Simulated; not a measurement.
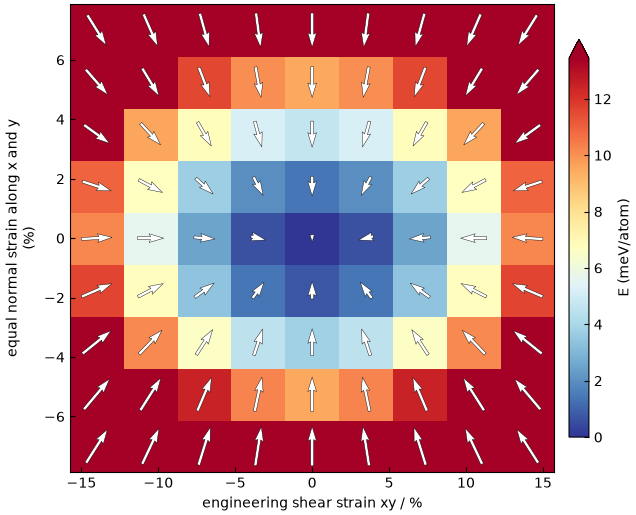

Energy landscape of Rb (Im-3m, No. 229; 1 atom in the cell). 
- The energy is mapped over two homogeneous strains (x, y and z along the cube axes).
- Coordinates scanned: (1) engineering shear strain xy; (2) equal normal strain along x and y.
- Nothing is relaxed (symmetry fixes all fractional coordinates).
- Grid: 9 × 9 points; 45 points were computed and 36 follow by symmetry.
- Points are written as (first, second).
- Energies: meV/atom, counted from the lowest grid point.
- Computed with an electronic-structure code, DFT LDA, scalar-relativistic, plane waves, PAW. Settings: cutoff 420 eV, k-mesh 12×12×12, gaussian smearing 0.15 eV, no spin polarisation.

Drawn: one coloured cell a grid point, arrows along the force (downhill), their lengths compressed, one colour for all values above the top of the scale. 

What does the map say about the system?

The lowest grid point is at (0.0 %, 0.00 %). It is the only kind of minimum in the scanned range. The highest grid point, (−14.0 %, −7.00 %), lies 31.0 meV/atom above the lowest. Round the minimum the two coordinates are nearly uncoupled.

Each point was launched as `dft run input.yaml --threads 1 --pin off --max-ram 2048MiB --backend cpu --events-out ev --progress --plain --runs-dir out`. Time for the 45 points that were run: 4.6 min on 1 thread of Intel(R) Xeon(R) Platinum 8488C (Sapphire Rapids), on a shared host.
